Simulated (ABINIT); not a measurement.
## Geometry relaxation of Sn (part 1 of 4)

Sn (I4₁/amd, 2 atoms in the cell), computed with Kohn-Sham DFT of a periodic cell, PBE with D2, JTH PAW PBE v2.0, no spin polarisation (ABINIT 10.8.3).

The structure derives from a Materials Project entry.

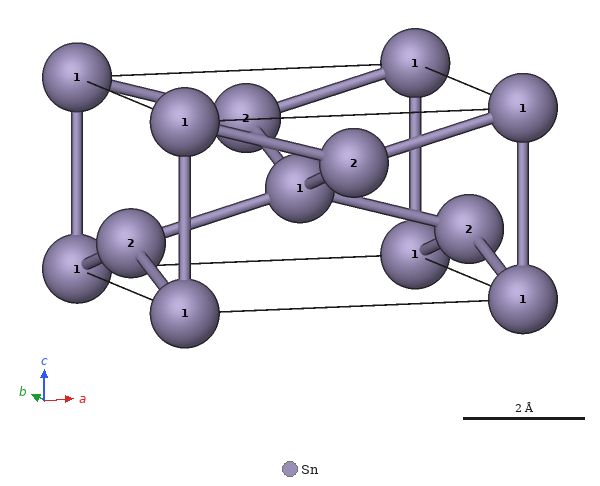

*The input geometry (ball-and-stick view of the cell 2 times as large as that of the calculation, set on its symmetry axes, seen slightly off an axis; atoms are numbered from 1 in the order of the input). An atom can appear more than once, as a periodic image.*

## Results in brief

```csv
quantity,value
outcome,converged
space group (tolerance 0.01 Å),I4₁/amd (141)
electrons treated,28
free energy,−3795.0679 eV
Fermi energy,6.455 eV
gap on the k-point mesh,none (metallic)
pressure,0.00 GPa
final volume,53.82 Å³
largest force (length of the vector) at the end,under 0.001 eV/Å
final cell,"a = 4.383 Å, b = 4.383 Å, c = 4.383 Å, α = 97.88°, β = 97.88°, γ = 136.52°"
hardware,"1 thread of Arm Neoverse V1, 24 GiB of memory available, shared host"
wall time,6.7 min
peak memory,0.19 GiB
```

## Input file
```
pp_dirpath "./"
pseudos "Sn.GGA_PBE-JTH.xml"

acell 3*1.0
rprim
    -5.5560602284     5.5560602284     3.0222427496
     5.5560602284    -5.5560602284     3.0222427496
     5.5560602284     5.5560602284    -3.0222427496
ntypat 1
znucl 50
natom 2
typat 1 1
xred
     0.0000000000     0.0000000000     0.0000000000
     0.7500000000     0.2500000000     0.5000000000
chkprim 0
chksymtnons 0
tolsym 1.0e-6

ecut 22.0
pawecutdg 44.0
pawxcdev 0

kptopt 1
ngkpt 7 7 7
nshiftk 1
shiftk 0.0 0.0 0.0

ixc 11
vdw_xc 5

nband 18
occopt 3
tsmear 0.00183747

nstep 100
tolvrs 1.0e-9

iomode 3
prtwf 0
prtden 0
prteig 0
prtebands 0
enunit 2

ionmov 2
ntime 60
tolmxf 0.0001
optcell 2
dilatmx 1.08
ecutsm 0.5
```

Launch command:
```bash
abinit run.abi > log 2>&1
```

## What the program printed
```
.Version 10.8.3 of ABINIT
 Symmetries : space group I4_1/a m d (#141); Bravais tI (body-center tetrag.)
================================================================================
 Values of the parameters that define the memory need of the present run
     intxc =       0    ionmov =       2      iscf =      17    lmnmax =      18
     lnmax =       6     mgfft =      40  mpssoang =       3    mqgrid =    3001
     natom =       2  nloc_mem =       2    nspden =       1   nspinor =       1
    nsppol =       1      nsym =      16    n1xccc =       1    ntypat =       1
    occopt =       3   xclevel =       2
       mpw =        2333          nfft =       64000          nkpt =          40
 PAW method is used; the additional fine FFT grid is defined by:
   mgfftf=        60    nfftf =    216000
================================================================================
================================================================================

--------------------------------------------------------------------------------
------------- Echo of variables that govern the present computation ------------
--------------------------------------------------------------------------------
 -outvars: echo values of preprocessed input variables --------
            acell      1.0000000000E+00  1.0000000000E+00  1.0000000000E+00 Bohr
              amu      1.18710000E+02
          chkprim           0
      chksymtnons           0
          dilatmx      1.08000000E+00
             ecut      2.20000000E+01 Hartree
           ecutsm      5.00000000E-01 Hartree
           enunit           2
           ionmov           2
              ixc          11
         kptrlatt        7    0    0      0    7    0      0    0    7
          kptrlen      4.23113985E+01
            natom           2
            nband          18
            ngfft          40      40      40
          ngfftdg          60      60      60
             nkpt          40
            nstep         100
             nsym          16
            ntime          60
           ntypat           1
           occopt           3
          optcell           2
        pawecutdg      4.40000000E+01 Hartree
         pawxcdev           0
           prtden           0
        prtebands           0
           prteig           0
            prtwf           0
            rprim     -5.5560602284E+00  5.5560602284E+00  3.0222427496E+00
                       5.5560602284E+00 -5.5560602284E+00  3.0222427496E+00
                       5.5560602284E+00  5.5560602284E+00 -3.0222427496E+00
          spgroup         141
           tolmxf      1.00000000E-04
           tolsym      1.00000000E-06
           tolvrs      1.00000000E-09
           tsmear      1.83747000E-03 Hartree
            typat      1  1
           useylm           1
           vdw_xc           5
           xangst      0.0000000000E+00  0.0000000000E+00  0.0000000000E+00
                       7.1791307958E-17  2.9401404533E+00  7.9965099391E-01
            xcart      0.0000000000E+00  0.0000000000E+00  0.0000000000E+00
                       1.3566591026E-16  5.5560602284E+00  1.5111213748E+00
             xred      0.0000000000E+00  0.0000000000E+00  0.0000000000E+00
                       7.5000000000E-01  2.5000000000E-01  5.0000000000E-01
            znucl       50.00000

================================================================================

 chkinp: Checking input parameters for consistency.

================================================================================
== DATASET  1 ==================================================================

--- !DatasetInfo
iteration_state: {dtset: 1, }
dimensions: {natom: 2, nkpt: 40, mband: 18, nsppol: 1, nspinor: 1, nspden: 1, mpw: 2333, }
cutoff_energies: {ecut:  22.0, pawecutdg:  44.0, }
electrons: {nelect:   2.80000000E+01, charge:   0.00000000E+00, occopt:   3.00000000E+00, tsmear:   1.83747000E-03, }
meta: {optdriver: 0, ionmov: 2, optcell: 2, iscf: 17, paral_kgb: 0, }
...

 Exchange-correlation functional for the present dataset will be:
  GGA: Perdew-Burke-Ernzerhof functional - ixc=11
  J.P.Perdew, K.Burke, M.Ernzerhof, PRL 77, 3865 (1996)

 Real(R)+Recip(G) space primitive vectors, cartesian coordinates (Bohr,Bohr^-1):
 R(1)= -5.5560602  5.5560602  3.0222427  G(1)=  0.0000000  0.0899918  0.1654401
 R(2)=  5.5560602 -5.5560602  3.0222427  G(2)=  0.0899918  0.0000000  0.1654401
 R(3)=  5.5560602  5.5560602 -3.0222427  G(3)=  0.0899918  0.0899918  0.0000000
 Unit cell volume ucvol=  3.7318418E+02 bohr^3
 Angles (23,13,12)=  9.74046863E+01  9.74046863E+01  1.37923144E+02 degrees

 Coarse grid specifications (used for wave-functions):

 getcut: wavevector=  0.0000  0.0000  0.0000  ngfft=  40  40  40
         ecut(hartree)=     25.661   => boxcut(ratio)=   2.08450

 Fine grid specifications (used for densities):

 getcut: wavevector=  0.0000  0.0000  0.0000  ngfft=  60  60  60
         ecut(hartree)=     51.322   => boxcut(ratio)=   2.21020

 getcut : COMMENT -
  Note that boxcut > 2.2 ; recall that boxcut=Gcut(box)/Gcut(sphere) = 2
  is sufficient for exact treatment of convolution.
  Such a large boxcut is a waste : you could raise ecut
  e.g. ecut=   62.676513 Hartrees makes boxcut=2

--- Pseudopotential description ------------------------------------------------
- pspini: atom type   1  psp file is ./Sn.GGA_PBE-JTH.xml
 Pseudopotential format is: paw10
 basis_size (lnmax)=  6 (lmn_size= 18), orbitals=   0   0   1   1   2   2
 Spheres core radius: rc_sph= 2.51086398
 Shapefunction is BESSEL type: shapef(r,l)=aa(1,l)*jl(q(1,l)*r)+aa(2,l)*jl(q(2,l)*r)
 Radius for shape functions =  1.40702157
 Compensation charge density is not taken into account in XC energy/potential

   1.44039359E+03                                ecore*ucvol(ha*bohr**3)
--------------------------------------------------------------------------------

================================================================================

=== [ionmov= 2] Broyden-Fletcher-Goldfarb-Shanno method (forces)
================================================================================

--- Iteration: ( 1/60) Internal Cycle: (1/1)
--------------------------------------------------------------------------------

---SELF-CONSISTENT-FIELD CONVERGENCE--------------------------------------------

--- !BeginCycle
iteration_state: {dtset: 1, itime: 1, icycle: 1, }
solver: {iscf: 17, nstep: 100, nline: 4, wfoptalg: 10, }
tolerances: {tolvrs: 1.00E-09, }
...

     iter   Etot(hartree)      deltaE(h)  residm     nres2
 ETOT  1  -139.35638781190    -1.394E+02 1.926E-01 1.807E+00
 ETOT  2  -139.46563945620    -1.093E-01 1.386E-02 5.256E-01
 ETOT  3  -139.46548895780     1.505E-04 1.288E-03 1.141E-01
 ETOT  4  -139.46549517749    -6.220E-06 2.441E-03 3.305E-03
 ETOT  5  -139.46549435282     8.247E-07 1.837E-03 4.367E-05
 ETOT  6  -139.46549438109    -2.828E-08 1.343E-03 2.420E-06
 ETOT  7  -139.46549438571    -4.618E-09 4.773E-04 7.682E-08
 ETOT  8  -139.46549438595    -2.389E-10 2.513E-04 5.238E-09
 ETOT  9  -139.46549438593     1.276E-11 1.433E-04 1.435E-10

 At SCF step    9       nres2   =  1.43E-10 < tolvrs=  1.00E-09 =>converged.

 Cartesian components of stress tensor (hartree/bohr^3)
  sigma(1 1)=  7.60327386E-05  sigma(3 2)=  0.00000000E+00
  sigma(2 2)=  7.60327386E-05  sigma(3 1)=  0.00000000E+00
  sigma(3 3)= -1.14139925E-06  sigma(2 1)=  0.00000000E+00

--- !ResultsGS
iteration_state: {dtset: 1, itime: 1, icycle: 1, }
comment   : Summary of ground state results
lattice_vectors:
- [ -5.5560602,   5.5560602,   3.0222427, ]
- [  5.5560602,  -5.5560602,   3.0222427, ]
- [  5.5560602,   5.5560602,  -3.0222427, ]
lattice_lengths: [   8.41864,    8.41864,    8.41864, ]
lattice_angles: [ 97.405,  97.405, 137.923, ] # degrees, (23, 13, 12)
lattice_volume:   3.7318418E+02
convergence: {deltae:  1.276E-11, res2:  1.435E-10, residm:  1.433E-04, diffor: null, }
etotal    :  -1.39465494E+02
entropy   :   0.00000000E+00
fermie    :   2.26217944E-01
cartesian_stress_tensor: # hartree/bohr^3
- [  7.60327386E-05,   0.00000000E+00,   0.00000000E+00, ]
- [  0.00000000E+00,   7.60327386E-05,   0.00000000E+00, ]
- [  0.00000000E+00,   0.00000000E+00,  -1.14139925E-06, ]
pressure_GPa:  -1.4801E+00
xred      :
- [  0.0000E+00,   0.0000E+00,   0.0000E+00, Sn]
- [  7.5000E-01,   2.5000E-01,   5.0000E-01, Sn]
cartesian_forces: # hartree/bohr
- [ -1.45389635E-28,   1.09042226E-28,  -3.34103526E-28, ]
- [  1.45389635E-28,  -1.09042226E-28,   3.34103526E-28, ]
force_length_stats: {min:   3.80333431E-28, max:   3.80333431E-28, mean:   3.80333431E-28, }
...

 Integrated electronic density in atomic spheres:
 ------------------------------------------------
 Atom  Sphere_radius  Integrated_density
    1        2.51086         11.89272663
    2        2.51086         11.89272663

---OUTPUT-----------------------------------------------------------------------

 Cartesian coordinates (xcart) [bohr]
  0.00000000000000E+00  0.00000000000000E+00  0.00000000000000E+00
  1.35665910261373E-16  5.55606022840000E+00  1.51112137480000E+00
 Reduced coordinates (xred)
  0.00000000000000E+00  0.00000000000000E+00  0.00000000000000E+00
  7.50000000000000E-01  2.50000000000000E-01  5.00000000000000E-01
 Cartesian forces (fcart) [Ha/bohr]; max,rms= 3.34104E-28 2.19586E-28 (free atoms)
 -1.45389634694248E-28  1.09042226020686E-28 -3.34103525872148E-28
  1.45389634694248E-28 -1.09042226020686E-28  3.34103525872148E-28
 Gradient of E wrt nuclear positions in reduced coordinates (gred)
 -4.03896783473158E-28  2.42338070083895E-27 -8.07793566946316E-28
  4.03896783473158E-28 -2.42338070083895E-27  8.07793566946316E-28
 Scale of Primitive Cell (acell) [bohr]
  1.00000000000000E+00  1.00000000000000E+00  1.00000000000000E+00
 Real space primitive translations (rprimd) [bohr]
 -5.55606022840000E+00  5.55606022840000E+00  3.02224274960000E+00
  5.55606022840000E+00 -5.55606022840000E+00  3.02224274960000E+00
  5.55606022840000E+00  5.55606022840000E+00 -3.02224274960000E+00
 Unitary Cell Volume (ucvol) [Bohr^3]=  3.73184180533838E+02
 Angles (23,13,12)= [degrees]
  9.74046863286494E+01  9.74046863286494E+01  1.37923143533570E+02
 Lengths [Bohr]
  8.41864370078258E+00  8.41864370078258E+00  8.41864370078258E+00
 Stress tensor in cartesian coordinates (strten) [Ha/bohr^3]
  7.60327386039386E-05  0.00000000000000E+00  0.00000000000000E+00
  0.00000000000000E+00  7.60327386039403E-05  0.00000000000000E+00
  0.00000000000000E+00  0.00000000000000E+00 -1.14139925271733E-06
 Total energy (etotal) [Ha]= -1.39465494385935E+02

--- Iteration: ( 2/60) Internal Cycle: (1/1)
--------------------------------------------------------------------------------

---SELF-CONSISTENT-FIELD CONVERGENCE--------------------------------------------

--- !BeginCycle
iteration_state: {dtset: 1, itime: 2, icycle: 1, }
solver: {iscf: 17, nstep: 100, nline: 4, wfoptalg: 10, }
tolerances: {tolvrs: 1.00E-09, }
...

     iter   Etot(hartree)      deltaE(h)  residm     nres2
 ETOT  1  -139.46648307435    -1.395E+02 1.556E-03 5.581E-01
 ETOT  2  -139.46559376824     8.893E-04 1.068E-04 3.038E-02
 ETOT  3  -139.46561059484    -1.683E-05 8.555E-05 1.036E-02
 ETOT  4  -139.46561561030    -5.015E-06 6.820E-05 6.110E-05
 ETOT  5  -139.46561561971    -9.407E-09 6.776E-05 7.101E-06
 ETOT  6  -139.46561562458    -4.879E-09 5.480E-05 2.884E-07
 ETOT  7  -139.46561562529    -7.100E-10 5.247E-05 2.536E-08
 ETOT  8  -139.46561562540    -1.041E-10 4.427E-05 4.060E-10

 At SCF step    8       nres2   =  4.06E-10 < tolvrs=  1.00E-09 =>converged.

 Cartesian components of stress tensor (hartree/bohr^3)
  sigma(1 1)=  6.76635172E-05  sigma(3 2)=  0.00000000E+00
  sigma(2 2)=  6.76635172E-05  sigma(3 1)=  0.00000000E+00
  sigma(3 3)= -6.41776759E-06  sigma(2 1)=  0.00000000E+00

--- !ResultsGS
iteration_state: {dtset: 1, itime: 2, icycle: 1, }
comment   : Summary of ground state results
lattice_vectors:
- [ -5.5433870,   5.5433870,   3.0223462, ]
- [  5.5433870,  -5.5433870,   3.0223462, ]
- [  5.5433870,   5.5433870,  -3.0223462, ]
lattice_lengths: [   8.40196,    8.40196,    8.40196, ]
lattice_angles: [ 97.435,  97.435, 137.834, ] # degrees, (23, 13, 12)
lattice_volume:   3.7149639E+02
convergence: {deltae: -1.041E-10, res2:  4.060E-10, residm:  4.427E-05, diffor: null, }
etotal    :  -1.39465616E+02
entropy   :   0.00000000E+00
fermie    :   2.28099694E-01
cartesian_stress_tensor: # hartree/bohr^3
- [  6.76635172E-05,   0.00000000E+00,   0.00000000E+00, ]
- [  0.00000000E+00,   6.76635172E-05,   0.00000000E+00, ]
- [  0.00000000E+00,   0.00000000E+00,  -6.41776759E-06, ]
pressure_GPa:  -1.2642E+00
xred      :
- [ -4.5461E-29,  -6.8358E-29,  -3.2710E-30, Sn]
- [  7.5000E-01,   2.5000E-01,   5.0000E-01, Sn]
cartesian_forces: # hartree/bohr
- [ -7.28610120E-29,   1.45722024E-28,   1.33636834E-28, ]
- [  7.28610120E-29,  -1.45722024E-28,  -1.33636834E-28, ]
force_length_stats: {min:   2.10718862E-28, max:   2.10718862E-28, mean:   2.10718862E-28, }
...

 Integrated electronic density in atomic spheres:
 ------------------------------------------------
 Atom  Sphere_radius  Integrated_density
    1        2.51086         11.89505081
    2        2.51086         11.89505081

---OUTPUT-----------------------------------------------------------------------

 Cartesian coordinates (xcart) [bohr]
 -1.45058003531535E-28  1.08793502648651E-28 -3.34114966237590E-28
  5.80458628154946E-16  5.54338695414959E+00  1.51117311858424E+00
 Reduced coordinates (xred)
 -4.54611960271074E-29 -6.83579835218142E-29 -3.27096964210097E-30
  7.50000000000000E-01  2.50000000000000E-01  5.00000000000000E-01
 Cartesian forces (fcart) [Ha/bohr]; max,rms= 1.45722E-28 1.21659E-28 (free atoms)
 -7.28610120155539E-29  1.45722024031108E-28  1.33636834359373E-28
  7.28610120155539E-29 -1.45722024031108E-28 -1.33636834359373E-28
 Gradient of E wrt nuclear positions in reduced coordinates (gred)
 -1.61558713389263E-27  8.07793566946316E-28  2.36171809365197E-44
  1.61558713389263E-27 -8.07793566946316E-28 -2.36171809365197E-44
 Scale of Primitive Cell (acell) [bohr]
  8.40195540479704E+00  8.40195540479703E+00  8.40195540479704E+00
 Real space primitive translations (rprimd) [bohr]
 -5.54338695414959E+00  5.54338695414959E+00  3.02234623716848E+00
  5.54338695414959E+00 -5.54338695414959E+00  3.02234623716848E+00
  5.54338695414959E+00  5.54338695414959E+00 -3.02234623716848E+00
 Unitary Cell Volume (ucvol) [Bohr^3]=  3.71496389586695E+02
 Angles (23,13,12)= [degrees]
  9.74348085420015E+01  9.74348085420015E+01  1.37834072908798E+02
 Lengths [Bohr]
  8.40195540479703E+00  8.40195540479703E+00  8.40195540479704E+00
 Stress tensor in cartesian coordinates (strten) [Ha/bohr^3]
  6.76635171529272E-05  0.00000000000000E+00  0.00000000000000E+00
  0.00000000000000E+00  6.76635171529289E-05  0.00000000000000E+00
  0.00000000000000E+00  0.00000000000000E+00 -6.41776758859673E-06
 Total energy (etotal) [Ha]= -1.39465615625398E+02

 Difference of energy with previous step (new-old):
           Absolute (Ha)=-1.21239E-04
           Relative     =-8.69315E-07

--- Iteration: ( 3/60) Internal Cycle: (1/1)
--------------------------------------------------------------------------------
```
